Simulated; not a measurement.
A structure file:

```xyz
18
Lattice="5.0920 0.0000 0.0000 -2.5460 4.4098 0.0000 0.0000 0.0000 14.3330" Properties=species:S:1:pos:R:3 pbc="T T T"
Sn    0.0000    0.0000    0.0000
Au    0.0000    0.0000    9.5931
Au    0.0000    2.9399   14.2953
Au    3.3769    0.0308   11.9442
Au    3.3769    2.9091   11.9442
Au    0.8842    1.4699   11.9442
Sn    2.5460    1.4699    4.7777
Au    2.5460    1.4699    0.0377
Au    0.0000    0.0000    4.7399
Au    0.8309    1.5007    2.3888
Au    0.8309    4.3790    2.3888
Au   -1.6618    2.9399    2.3888
Sn    0.0000    2.9399    9.5553
Au    0.0000    2.9399    4.8154
Au    2.5460    1.4699    9.5176
Au    3.3769    2.9707    7.1665
Au    0.8309    1.4391    7.1665
Au    3.4302    0.0000    7.1665
```

Q: Summarise the structure in words.

A: Its composition is SnAu$_{5}$. The atoms follow space group R32 (No. 155); the Bravais lattice is rhombohedral (trigonal R). The cell has 18 atoms, namely 3 Sn, 15 Au. Sn is linked to twelve Au in an anticuboctahedral arrangement at 2.94 Å. Au takes two kinds of site: 6c with nine Au and three Sn in an anticuboctahedral arrangement (2.91 to 2.94 Å to Au, 2.94 Å to Sn); 9e with ten Au and two Sn in an anticuboctahedral arrangement (2.88 to 2.97 Å to Au, 2.94 Å to Sn). The bonds build a three-dimensional framework.

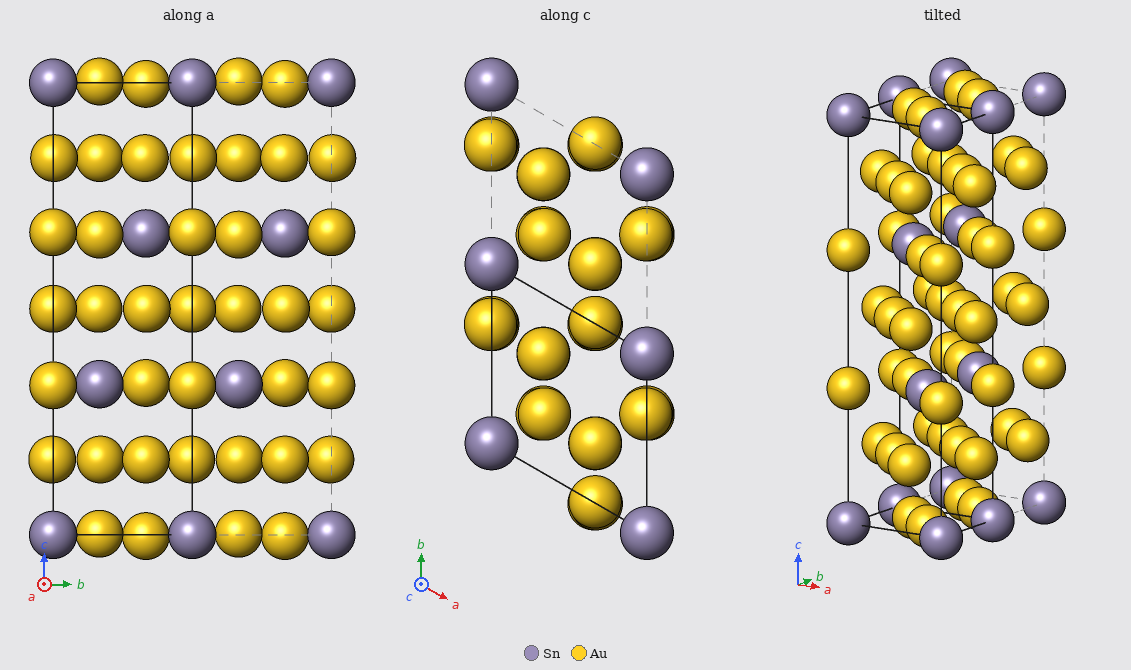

Spheres-only model, viewed along the a axis, along the c axis and slightly off an axis. One conventional unit cell is drawn solid; the view covers 1×2×1 cells.

Provenance: a structure as deposited in the Crystallography Open Database. Earlier steps of the study, as a rule a relaxation of our own, may have changed the cell and positions, so they can lie some per cent off the listed ones. The program was used for an electronic-structure calculation on it.

The PBEsol single point behind this (6 atoms in its input) needed 17 s of wall time on one thread of Intel Xeon at 2.7 GHz, with a peak memory of 0.48 GiB. Launch command: `dft run input.yaml --threads 1 --pin off --max-ram 2560MiB --backend cpu --events-out ev --progress --plain --runs-dir out`. The host was shared with other jobs. The program was a development build.
